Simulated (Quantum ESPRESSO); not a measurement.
# Energy of AlGaP2 along an even scaling of the cell

System: AlGaP2 (P-4m2, 4 atoms in the cell).
Method: Kohn-Sham DFT of a periodic cell, PBE, SSSP 1.3 efficiency PBE, no spin polarisation (Quantum ESPRESSO 7.5).

The 7 runs differ only in the geometry, by an even scaling of the cell at fixed fractional positions. The structure derives from a Materials Project entry.

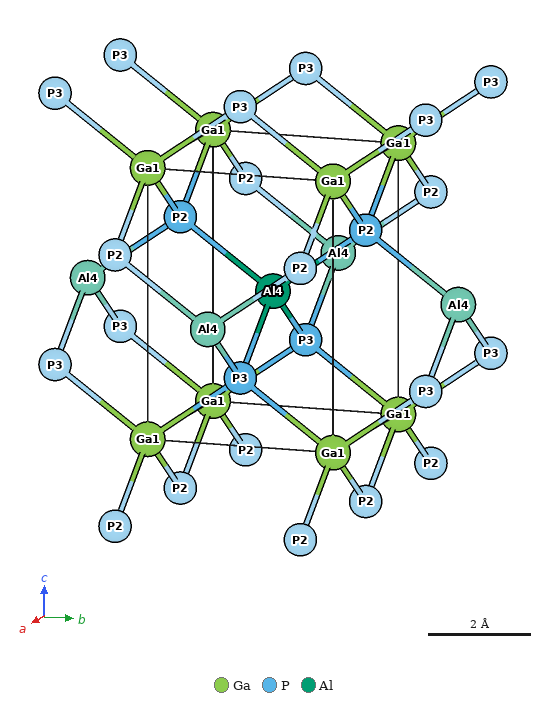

Figure 1. The structure of run 4 (ball-and-stick view of the cell of the calculation, seen slightly off an axis; neighbours outside the cell are drawn fainter; atoms are numbered from 1 in the order of the input).

### Input file of run 4
```
&CONTROL
  calculation = 'scf'
  prefix = 'pwscf'
  outdir = './tmp'
  pseudo_dir = './pseudo'
  tprnfor = .true.
  tstress = .true.
  disk_io = 'low'
/
&SYSTEM
  ibrav = 0
  nat = 4
  ntyp = 3
  ecutwfc = 70
  ecutrho = 560
  nbnd = 20
  occupations = 'smearing'
  smearing = 'fd'
  degauss = 0.00367493
/
&ELECTRONS
  conv_thr = 8d-10
  electron_maxstep = 120
  mixing_beta = 0.5
/
ATOMIC_SPECIES
Ga    69.7230 Ga.pbe-dn-kjpaw_psl.1.0.0.UPF
P     30.9738 P.pbe-n-rrkjus_psl.1.0.0.UPF
Al    26.9815 Al.pbe-n-kjpaw_psl.1.0.0.UPF
CELL_PARAMETERS angstrom
   3.8654923400    0.0000000000    0.0000000000
   0.0000000000    3.8654923400    0.0000000000
   0.0000000000    0.0000000000    5.4556078100
ATOMIC_POSITIONS crystal
Ga     0.0000000000    0.0000000000    0.0000000000
P      0.5000000000    0.0000000000    0.7496088000
P      0.0000000000    0.5000000000    0.2503912000
Al     0.5000000000    0.5000000000    0.5000000000
K_POINTS automatic
7 7 5 0 0 0
```

### File pp_density.in of run 4
```
&INPUTPP
  prefix = 'pwscf'
  outdir = './tmp'
  filplot = 'density.dat'
  plot_num = 0
/
&PLOT
  nfile = 1
  filepp(1) = 'density.dat'
  iflag = 3
  output_format = 6
  fileout = 'density.cube'
/
```

### File pp_potential.in of run 4
```
&INPUTPP
  prefix = 'pwscf'
  outdir = './tmp'
  filplot = 'potential.dat'
  plot_num = 11
/
&PLOT
  nfile = 1
  filepp(1) = 'potential.dat'
  iflag = 3
  output_format = 6
  fileout = 'potential.cube'
/
```

Command:
```bash
OMP_NUM_THREADS=1 pw.x -in pw.in > pw.out
OMP_NUM_THREADS=1 pp.x -in pp_density.in > pp_density.out
OMP_NUM_THREADS=1 pp.x -in pp_potential.in > pp_potential.out
```

Lattice vectors (Å) and fractional positions of run 4:
```
   3.865492    0.000000    0.000000
   0.000000    3.865492    0.000000
   0.000000    0.000000    5.455608
Ga  0.000000  0.000000  0.000000
P   0.500000  0.000000  0.749609
P   0.000000  0.500000  0.250391
Al  0.500000  0.500000  0.500000
```

Run 6 has the same physical settings and fractional positions; its lattice vectors (Å) are:
```
   3.916360    0.000000    0.000000
   0.000000    3.916360    0.000000
   0.000000    0.000000    5.527400
```

### Results, with one run withheld

| run | volume per atom (Å³) | free energy per atom, from the lowest run given (meV) | pressure (GPa) | gap on the mesh (eV) |
| --- | --- | --- | --- | --- |
| 1 | 19.157 | 41.79 | 8.26 | 1.52 |
| 2 | 19.564 | 23.52 | 5.96 | 1.56 |
| 3 | 19.972 | 10.82 | 3.89 | 1.60 |
| 4 | 20.379 | 3.15 | 2.02 | 1.63 |
| 5 | 20.787 | 0.00 | 0.33 | 1.66 |
| 6 | 21.195 | ? | ? | ? |
| 7 | 21.602 | 5.53 | −2.55 | 1.70 |

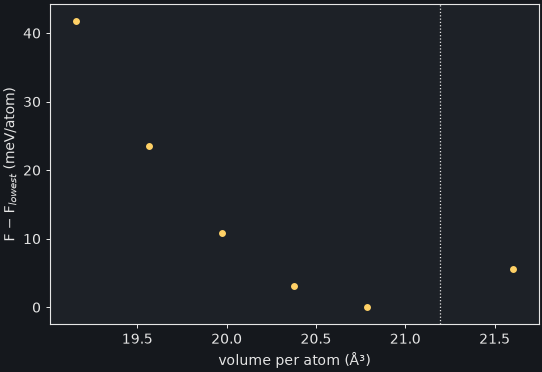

Figure 2. Free energy per atom of the runs given; the dotted line marks run 6.

Estimate the energy of run 6 from the others.

A cubic polynomial in V^(−2/3) (the Birch–Murnaghan form), fitted to the 6 runs given, misses them by at most 0.01 meV per atom. With x = V^(−2/3) − 0.13475 Å⁻², it reads F = 5.6421 + 3961.2 x + 6.8199e+05 x² + 9.0433e+05 x³ (meV per atom). At run 6 it gives 0.93 meV per atom, and the run itself gives 0.93. The slope of the fit gives a pressure −dF/dV of −1.11 GPa there, and the run prints −1.18 GPa. The two needn't agree exactly: the fit is approximate, and the printed stress carries an error of its own. The fit has its minimum at 20.892 Å³ per atom, where V d²F/dV² gives 79.9 GPa. Cell shape and fractional positions are held, so this is the stiffness under even scaling; the relaxed bulk modulus wasn't computed. The gap on the mesh goes, without turning, from 1.52 eV in run 1 to 1.70 eV in run 7; run 6 has 1.69 eV. These are gaps of this functional on this mesh, which can miss the band edges; they aren't the measured gap.

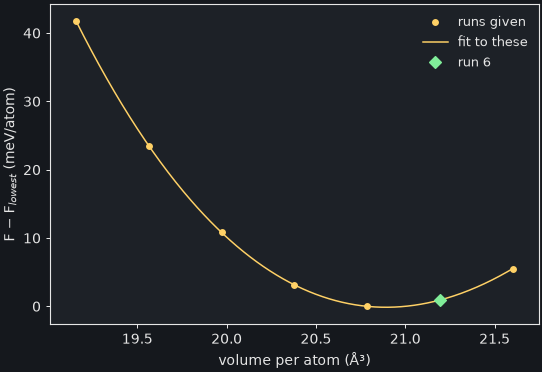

Figure 3. The fit and the withheld run.

### Some lines of the output (run 6)
```
[...]
     total energy              =    -345.67250380 Ry
     total energy              =    -345.67314970 Ry
     total energy              =    -345.67323890 Ry
     total energy              =    -345.67324060 Ry
     total energy              =    -345.67324575 Ry
     total energy              =    -345.67324678 Ry
     total energy              =    -345.67324671 Ry
     total energy              =    -345.67324665 Ry
     total energy              =    -345.67324677 Ry
     the Fermi energy is     6.4065 ev
!    total energy              =    -345.67324677 Ry
     The total energy is F=E-TS. E is the sum of the following terms:
     Computing stress (Cartesian axis) and pressure
          total   stress  (Ry/bohr**3)                   (kbar)     P=      -11.83
```

Time and hardware: 7 timed runs behind this (PBE single point; inputs of 4 atoms) took 2.5 to 3 min of wall time each (median 2.8 min), on one thread of Arm Neoverse V1. The hosts were shared with other jobs.
